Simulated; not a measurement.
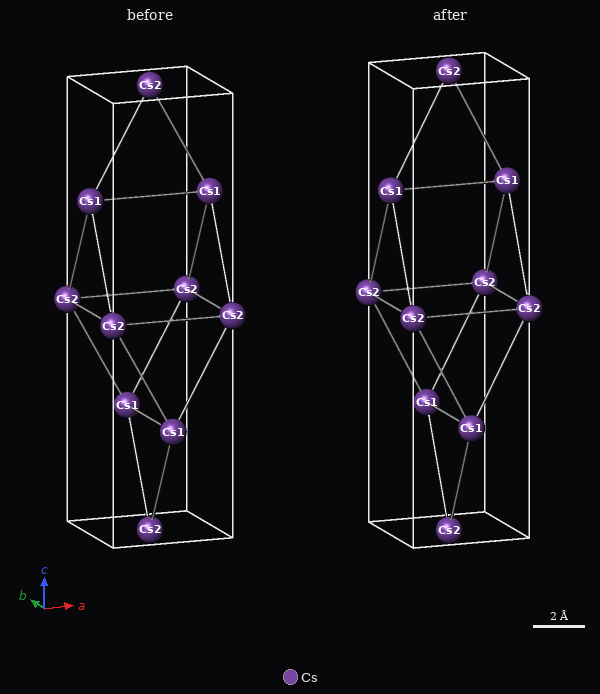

Left: a symmetric starting cell of Cs (made from another compound by putting Cs in place of Rb). Right: the same structure after one change, at the same scale. A ball-and-stick model of the conventional cell (2 times the calculation's cell), seen slightly off an axis. Lengths and directions refer to the drawn axes.

Computed with DFT PBE, scalar-relativistic, plane waves, PAW. Settings: plane-wave cutoff 420 eV; k-point mesh 12 × 12 × 12; occupations gaussian; smearing width 0.1 eV; no spin polarisation.

### Which change leads from the left to the right?

The cell is strained by +3.3 % along c and −2.7 % across it (volume −2.1 %), the atoms keeping their fractional coordinates. No relaxation follows. The starting cell wasn't computed here and needn't be at equilibrium, so the pressure needn't be due to the change alone.

### And its effect?

The pressure is 0.2 GPa (not all of it need come from the change, since the unchanged cell can be under pressure at this level too). The principal stresses (compression positive) are 0.0 GPa along c and 0.2 GPa across it. All forces vanish by symmetry. Some distances before and after: Cs–Cs 5.069 → 4.934 Å, Cs–Cs 5.184 → 5.284 Å. The space group stays I4_1/amd (No. 141).

Time and hardware: the PBE single point behind this (2 atoms in its input) took 24 s of wall time on one thread (processor not recorded). Launch command: `dft run input.yaml --threads 1 --pin off --max-ram 1331MiB --backend cpu --events-out ev --progress --plain --runs-dir out`. The program was a development build.
